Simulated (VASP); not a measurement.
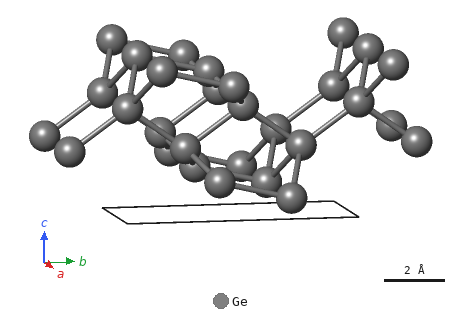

A slab of composition Ge, before the relaxation. Style: ball-and-stick. Shown: the cell of the calculation, outlined in the plane, without the vacuum, slightly off an axis.

The run lets the atoms move in a fixed cell.

Level of theory: VASP 6.6.1, Kohn-Sham DFT of a periodic cell, PBEsol, VASP PAW PBE potentials, recommended.

Input
```
SYSTEM = Ge
  PREC = Accurate
  ENCUT = 520
  EDIFF = 1E-6
  ISMEAR = 1
  SIGMA = 0.1
  LREAL = .FALSE.
  LASPH = .TRUE.
  NELM = 60
  ALGO = Normal
  ISIF = 2
  LWAVE = .FALSE.
  LCHARG = .FALSE.
  LDIPOL = .TRUE.
  IDIPOL = 3
  DIPOL = 0.5 0.5 0.500
  GGA = PS
  IBRION = 2
  NSW = 100
  EDIFFG = -0.015
  KPAR = 8
```

Command:
```bash
cat potpaw_PBE.64/Ge_d/POTCAR > POTCAR
mpirun -np 8 vasp_std > vasp.out
```

The structure:
```
CELL_PARAMETERS angstrom
4.00068 0.00000 0.00000
0.00000 8.00137 0.00000
0.00000 0.00000 20.44337
ATOMIC_POSITIONS crystal
Ge 0.50000 0.34500 0.42067
Ge 0.00000 0.25000 0.46541
Ge 0.00000 0.00000 0.53459
Ge 0.50000 0.09500 0.60867
Ge 0.50000 0.65500 0.39133
Ge 0.00000 0.75000 0.46541
Ge 0.00000 0.50000 0.53459
Ge 0.50000 0.40500 0.57933
```

**Where does the relaxation end?**

The energy falls by 0.972 eV per cell of the calculation in 25 geometry steps. Largest force component: 1.3 eV/Å at the start, 0.0082 eV/Å at the end. The largest moves relative to the structure's centre, 0.58 Å, are those of Ge atoms. The cell stays as it was. Near-neighbour distances that change, for instance: Ge–Ge 2.450 → 2.770 Å, Ge–Ge 2.327 → 2.454 Å, Ge–Ge 2.622 → 2.534 Å, Ge–Ge 2.552 → 2.489 Å. Among the angles between lasting bonds that change: Ge–Ge–Ge 98.4° → 85.4°, Ge–Ge–Ge 87.7° → 74.9°, Ge–Ge–Ge 95.6° → 107.6°.

The end point in the same view:

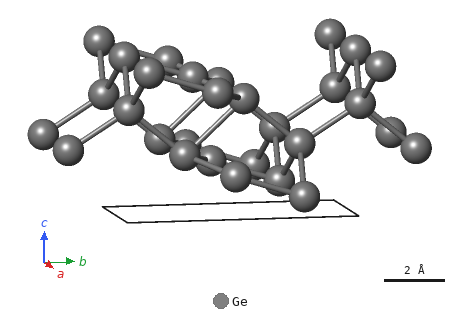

Timing: the PBEsol relaxation behind this (8 atoms in its input) needed 41 min of wall time on 8 MPI ranks of Intel Xeon Platinum 8488C (Sapphire Rapids). The host was shared, so the time is rough.
